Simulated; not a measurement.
Given this structure:

```xyz
16
Lattice="8.5462 0.0000 0.0000 0.0000 8.5999 0.0000 0.0000 0.0000 6.0811" Properties=species:S:1:pos:R:3 pbc="T T T"
Al    0.0000    2.2379    0.0491
Al    0.0000    6.3620    0.0491
In    6.4663    4.2999    2.9857
In    2.0799    4.2999    2.9857
As    0.0000    4.2999    4.6875
Sb    0.0000    0.0000    4.6975
As    6.4096    6.4499    1.3944
As    2.1365    6.4499    1.3944
Al    4.2731    6.5378    0.0491
Al    4.2731    2.0621    0.0491
In    2.1932    0.0000    2.9857
In    6.3530    0.0000    2.9857
As    4.2731    0.0000    4.6875
Sb    4.2731    4.2999    4.6975
As    2.1365    2.1500    1.3944
As    6.4096    2.1500    1.3944
```

Q: Say what kind of structure these coordinates give.

A: The structure is one of Al$_{2}$In$_{2}$SbAs$_{3}$. Space group: Cmm2 (No. 35). Lattice: base-centred orthorhombic. The cell comprises 2 formula units: 4 Al, 4 In, 2 Sb, 6 As. Each Al has three As and one Sb in a tetrahedral arrangement (2.52 to 2.53 Å to As, 2.66 Å to Sb). Each In atom has three As and one Sb in a tetrahedral arrangement (2.68 to 2.69 Å to As, 2.78 Å to Sb) around it. Each As atom has two Al and two In in a distorted tetrahedral arrangement (2.52 to 2.53 Å to Al, 2.68 to 2.69 Å to In) around it. The Sb atoms are each bonded to two Al and two In in a tetrahedral arrangement (2.66 Å to Al, 2.78 Å to In). The bonds build a three-dimensional framework.

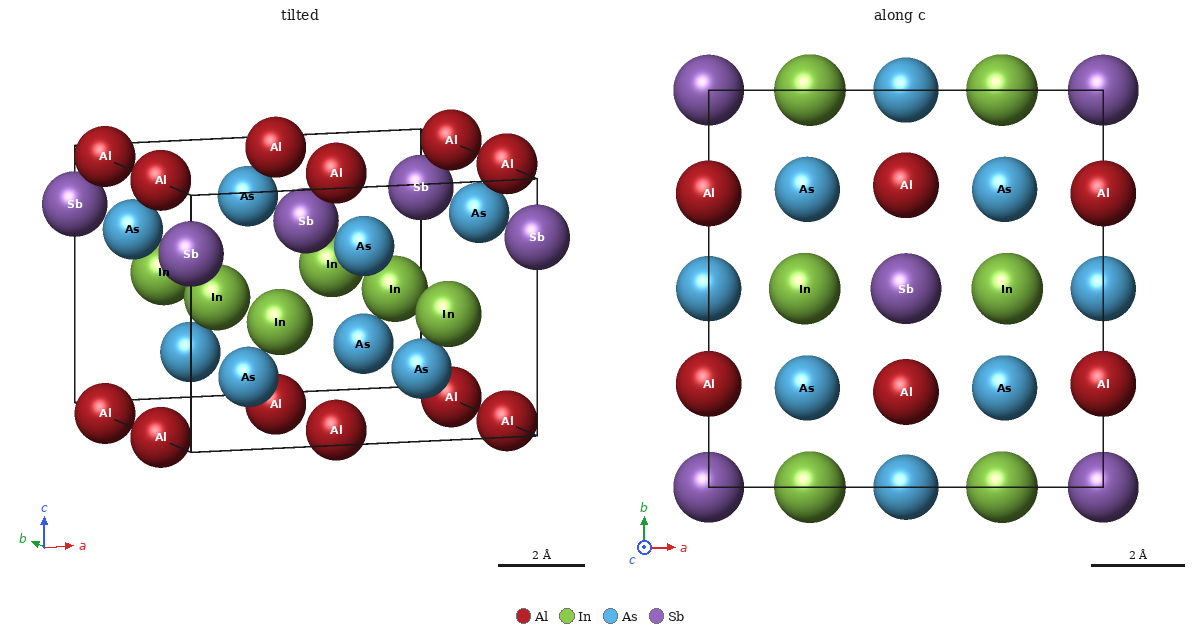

An orthographic spheres-only view of the structure, slightly off an axis and along the c axis. Thin lines show the conventional unit cell, with boundary atoms drawn in all their periodic places. Colours: aluminium red, indium green, antimony purple, arsenic blue.

The model was built from a structure listed in the Materials Project, with elements exchanged, so it need not be a known form of the compound. What is shown is the relaxed result from DFT PBE, scalar-relativistic, plane waves, PAW.

Time and hardware: the PBE cell relaxation behind this (8 atoms in its input) took 3.4 min (wall time) on one thread of Intel Xeon 6975P-C (Granite Rapids), with a peak memory of 0.81 GiB. Launch command: `dft run input.yaml --threads 1 --pin off --max-ram 2560MiB --backend cpu --events-out ev --progress --plain --runs-dir out`. The host was shared, and the program was a development build.
